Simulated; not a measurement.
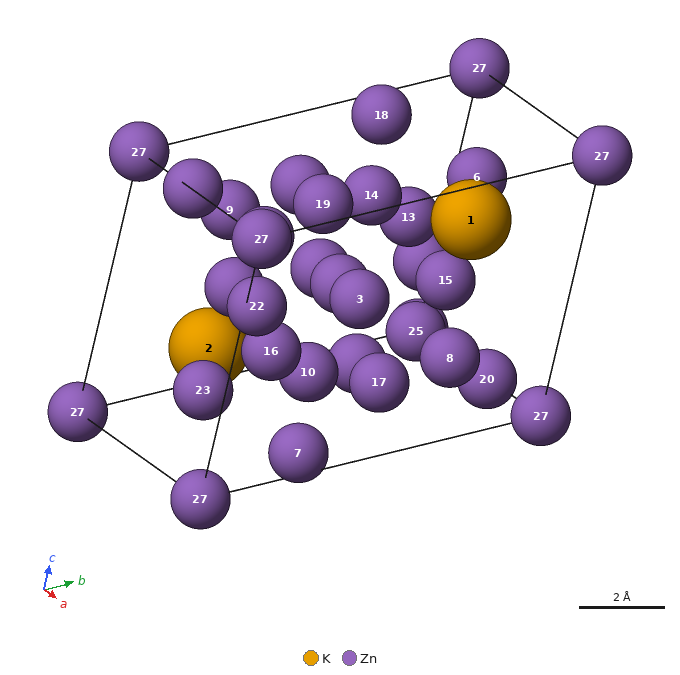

Fig. 1: The structure as given in the input (spheres-only view of the cell of the calculation, seen slightly off an axis; atoms are numbered from 1 in the order of the input).

# Single-point calculation, with input and output: KZn13 (part 1 of 2)

- system: KZn13 (28 atoms in the cell)
- method: DFT PBE, scalar-relativistic, plane waves, PAW, no spin polarisation

The structure derives from a Materials Project entry. It belongs to a series of runs on one base structure; here: structure listed in a database for this formula (Fm-3c, No. 226). Figures and captions count atoms from 1; the log counts them from 0 in places.

Log:
```
Engine: dft, aarch64-unknown-linux-gnu
Pseudopotentials: kind: paw
Pseudopotential: K, paw, valence charge 9, recommended cutoff 420 eV (normal), K.paw
Pseudopotential: Zn, paw, valence charge 12, recommended cutoff 420 eV (normal), Zn.paw
Functional definition: PBE
  parameter kappa = 0.804
  parameter beta = 0.06672455060314922
  exchange = pbe_x(kappa = kappa, mu = beta*pi^2/3)
  correlation = pbe_c(beta = beta)
Crystal: 28 atoms, lattice volume = 450.281 Å³
Basis set: ecut = 420 eV, 8801 PW (Γ), exchange–correlation on 120×120×120 points (8 copies of the dense FFT grid, shifted against one another)
Bands: 198, of which v1, the nominal top of the filled ones, is band 165 counted from 1 (164 counted from 0)
Symmetry: 48 space group operations
Space group: Fm-3c (ITA 226), of the structure as read, at distance tolerance 7.7e-5 Å
k-points: 8 of 64
Non-local potential: K, projectors of the file, l = 0: 3, l = 1: 2, l = 2: 2
Non-local potential: Zn, projectors of the file, l = 0: 2, l = 1: 2, l = 2: 3, l = 3: 1
PAW form: soft (Blöchl's): semilocal exchange-correlation on the pseudo side does not see the compensation charge
PAW one-centre angular grid: K, 110 points (default); XC on 64 Gauss nodes
PAW one-centre angular grid: Zn, 590 points (default); XC on 64 Gauss nodes
Initial density: superposition of atomic densities (neutral atoms: chi_scale 0, normalization atom), corrected by the library's trained network
Initial wavefunctions: pseudopotential atomic-orbital guess
Functional: x = pbe(κ = 0.804, μ = 0.2195149727645171), c = pbe(β = 0.06672455060314922)
SCF iter   1: F=—  HF=-89372.184066 eV  |F-HF|=—  |Δ(HF+E_count)|=         —  Δρ=1.23e-3  dr2=9.44e-3  ethr=1.77e-3  ⟨swp⟩=5.8  Hψ=6610  notcnv=0  defer=76
preconditioner: auto → Kerker (q_TF=auto, 2.591 Å⁻¹)  [metal: Δε(μ)=0.023 eV  Ē_g=11.191 eV  σ=0.100 eV  W_gap=0.13  n_scr=136 (ndim 8)  ℏωp=31.8 eV  f_vac=0.000  D(μ)=5.42/eV (n_scr^D=26)]
SCF iter   2: F=—  HF=-89372.181427 eV  |F-HF|=—  |Δ(HF+E_count)|=   2.64e-3  Δρ=6.88e-4  dr2=3.69e-3  ethr=2.86e-6  ⟨swp⟩=2.0  Hψ=3125  notcnv=0  defer=86
SCF iter   3: F=—  HF=-89372.181284 eV  |F-HF|=—  |Δ(HF+E_count)|=   1.43e-4  Δρ=5.83e-4  dr2=1.69e-3  ethr=1.12e-6  ⟨swp⟩=2.0  Hψ=2709  notcnv=0  defer=86
SCF iter   4: F=—  HF=-89372.180649 eV  |F-HF|=—  |Δ(HF+E_count)|=   6.35e-4  Δρ=1.61e-4  dr2=3.53e-4  ethr=5.11e-7  ⟨swp⟩=2.0  Hψ=2652  notcnv=0  defer=86
SCF iter   5: F=—  HF=-89372.180551 eV  |F-HF|=—  |Δ(HF+E_count)|=   9.78e-5  Δρ=9.62e-5  dr2=6.12e-5  ethr=1.07e-7  ⟨swp⟩=2.0  Hψ=2710  notcnv=0  defer=86
SCF iter   6: F=—  HF=-89372.180788 eV  |F-HF|=—  |Δ(HF+E_count)|=   2.37e-4  Δρ=8.10e-5  dr2=2.50e-5  ethr=1.85e-8  ⟨swp⟩=2.0  Hψ=2693  notcnv=0  defer=86
SCF iter   7: F=—  HF=-89372.180777 eV  |F-HF|=—  |Δ(HF+E_count)|=   1.08e-5  Δρ=3.40e-5  dr2=5.48e-6  ethr=7.58e-9  ⟨swp⟩=2.0  Hψ=2644  notcnv=0  defer=86
SCF iter   8: F=—  HF=-89372.180776 eV  |F-HF|=—  |Δ(HF+E_count)|=   5.59e-7  Δρ=9.87e-6  dr2=8.67e-7  ethr=1.66e-9  ⟨swp⟩=2.0  Hψ=2709  notcnv=0  defer=86
SCF iter   9: F=-89372.180776 eV  HF=-89372.180776 eV  |F-HF|=3.90e-8  |Δ(HF+E_count)|=   7.20e-8  Δρ=2.66e-6  dr2=8.28e-8  ethr=3.03e-11  ⟨swp⟩=11.6  Hψ=10052  notcnv=0
SCF 1 converged in 9 iterations: F = -89372.180776 eV  dr2 = 8.28e-8
  greatest PAW one-centre occupation: 0.988 electrons in one spin orbital (limit 2), on the K atom at site 1 (counted from 0), in its partial waves of l = 0
```

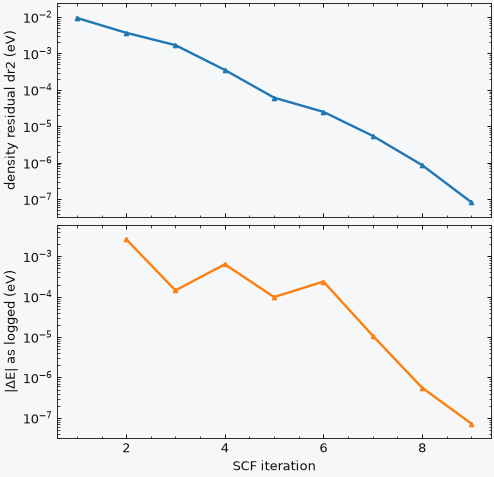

Fig. 2: Convergence of the self-consistent field: density residual dr2 and size of the energy change against the SCF iteration. The residual falls at every step.

```
SCF converged after 9 iterations
Free energy (F): -89372.180776 eV
Harris-Foulkes:  -89372.180776 eV  (|F-HF|=3.90e-8)
Internal energy: -89372.153111 eV  (E = F + TS)
E sigma→0 (E₀):  -89372.166944 eV
Entropy (-TS):   -0.027665 eV (-0.988 meV/atom)
Fermi energy:    10.373748 eV
--- Per-component energies (eV) ---
  E_band       = 959.412567
  E_kinetic    = 3929.525405
  E_local      = -45253.674702  (includes V_loc(G=0)·N_el)
  E_nonlocal   = 15876.472350
  E_hartree    = 19162.655419
  E_xc         = -3863.720976
  E_vxc        = -1715.063716  (∫ρ·V_xc dr)
  E_paw        = -48985.485213  (= ΣΔE_a)
  E_vpaw       = -10203.120079  (= ΣTr[D̂ρ^β])
  E_aug_tail   = -0.009596  (compensation charges beyond the density's cutoff)
  E_ewald      = -30237.915798
  E_smearing   = -0.027665  (= −TS)
  E_closure    = -0.000000  (closes the sum)
  Σ components = -89372.180776   (vs F -89372.180776, Δ=0.00e0)
--- Forces (eV/Å), atoms counted from 1 ---
  atom   1  K      0.00000000     0.00000000    -0.00000000
  atom   2  K      0.00000000     0.00000000     0.00000000
  atom   3  Zn     0.00000000     0.01520022     0.08489018
  atom   4  Zn    -0.08489018     0.01520022     0.00000000
  atom   5  Zn     0.08489018     0.01520022     0.00000000
  atom   6  Zn    -0.01520022    -0.00000000     0.08489018
  atom   7  Zn     0.01520022    -0.00000000     0.08489018
  atom   8  Zn     0.00000000     0.08489018    -0.01520022
  atom   9  Zn     0.00000000    -0.08489018     0.01520022
  atom  10  Zn    -0.01520022    -0.08489018     0.00000000
  atom  11  Zn     0.08489018    -0.00000000    -0.01520022
  atom  12  Zn    -0.08489018     0.00000000    -0.01520022
  atom  13  Zn     0.01520022    -0.08489018     0.00000000
  atom  14  Zn     0.01520022     0.08489018    -0.00000000
  atom  15  Zn     0.08489018    -0.00000000     0.01520022
  atom  16  Zn    -0.01520022     0.08489018    -0.00000000
  atom  17  Zn    -0.08489018     0.00000000     0.01520022
  atom  18  Zn    -0.01520022     0.00000000    -0.08489018
  atom  19  Zn     0.08489018    -0.01520022    -0.00000000
  atom  20  Zn    -0.00000000    -0.08489018    -0.01520022
  atom  21  Zn     0.00000000     0.08489018     0.01520022
  atom  22  Zn    -0.08489018    -0.01520022     0.00000000
  atom  23  Zn     0.01520022     0.00000000    -0.08489018
  atom  24  Zn     0.00000000     0.01520022    -0.08489018
  atom  25  Zn    -0.00000000    -0.01520022     0.08489018
  atom  26  Zn    -0.00000000    -0.01520022    -0.08489018
  atom  27  Zn     0.00000000     0.00000000    -0.00000000
  atom  28  Zn     0.00000000     0.00000000     0.00000000
  max |Σ_I F_I| component: 1.39e-17 eV/Å
--- Stress (GPa, compression-positive) ---
        3.299865       0.000000       0.000000
        0.000000       3.299865      -0.000000
       -0.000000       0.000000       3.299865
  P = ⅓ Tr σ = 3.2999 GPa (32.999 kbar)
--- Band table (eV; the first three rows and the last of 8) ---
  k-point 0: bands = ["-19.8746", "-19.8744", "-3.4645", "-3.4645", "-3.4645", "-3.4560", "-3.4560", "-3.4560", "-0.0038", "1.5161", "1.8676", "1.8676", "1.9091", "1.9091", "1.9091", "1.9606", "1.9606", "1.9952", "1.9952", "1.9952", "2.0152", "2.0152", "2.0152", "2.0890", "2.1477", "2.1477", "2.1477", "2.1726", "2.1726", "2.1726", "2.2675", "2.2675", "2.2675", "2.3280", "2.3280", "2.3580", "2.3580", "2.3580", "2.4198", "2.4529",
      "2.4765", "2.4765", "2.4885", "2.4885", "2.4885", "2.5347", "2.5473", "2.5820", "2.5820", "2.5820", "2.5926", "2.5926", "2.5926", "2.6106", "2.6106", "2.6106", "2.6507", "2.6507", "2.6507", "2.6811", "2.6811", "2.6811", "2.7514", "2.7514", "2.7514", "2.7872", "2.7872", "2.7872", "2.7943", "2.7943", "2.7943", "2.8001", "2.8001", "2.8524", "2.8524", "2.8524", "2.8593", "2.8662", "2.8662", "2.8663",
      "2.8663", "2.9200", "2.9200", "2.9200", "2.9279", "2.9279", "2.9279", "3.0153", "3.0153", "3.0153", "3.0283", "3.0673", "3.0673", "3.0673", "3.0700", "3.0700", "3.0700", "3.1025", "3.1025", "3.1025", "3.1027", "3.1027", "3.1159", "3.1188", "3.1188", "3.1188", "3.1742", "3.1742", "3.1992", "3.1992", "3.1992", "3.2401", "3.2401", "3.2431", "3.2431", "3.2431", "3.2721", "3.2721", "3.2721", "3.3363",
      "3.3363", "3.3562", "3.3562", "3.3562", "3.3763", "3.3837", "3.3837", "3.3837", "3.4099", "3.4099", "3.4099", "3.4236", "3.4236", "3.4236", "3.4612", "3.4612", "3.5589", "3.5589", "3.5589", "3.7439", "3.7439", "3.7439", "3.7776", "4.7699", "4.7699", "4.9293", "4.9293", "4.9293", "5.1881", "5.1881", "5.1881", "6.2034", "7.7464", "8.8640", "8.8640", "8.9228", "8.9228", "8.9228", "9.1365", "9.1365",
      "9.1365", "10.0518", "10.0518", "10.0518", "11.2156", "11.2156", "11.2156", "12.0195", "12.0195", "12.0195", "12.3906", "12.3906", "12.3906", "12.4509", "12.4509", "12.5771", "12.5918", "12.5918", "12.5918", "12.8944", "12.8944", "12.8944", "12.9427", "13.5523", "13.7753", "13.7753", "14.0097", "14.0097", "14.0097", "15.4529", "15.4529", "15.4529", "16.7701", "16.7701", "16.7701", "17.4089", "17.5093", "17.5093"]
```

Cost: the PBE single point behind this (28 atoms in its input) took 73 s on one thread of Arm Neoverse V1, with a peak memory of 1.2 GiB. Command: `dft run input.yaml --threads 1 --pin off --max-ram 2560MiB --backend cpu --events-out ev --progress --plain --runs-dir out`. The host was shared, and the program was a development build.
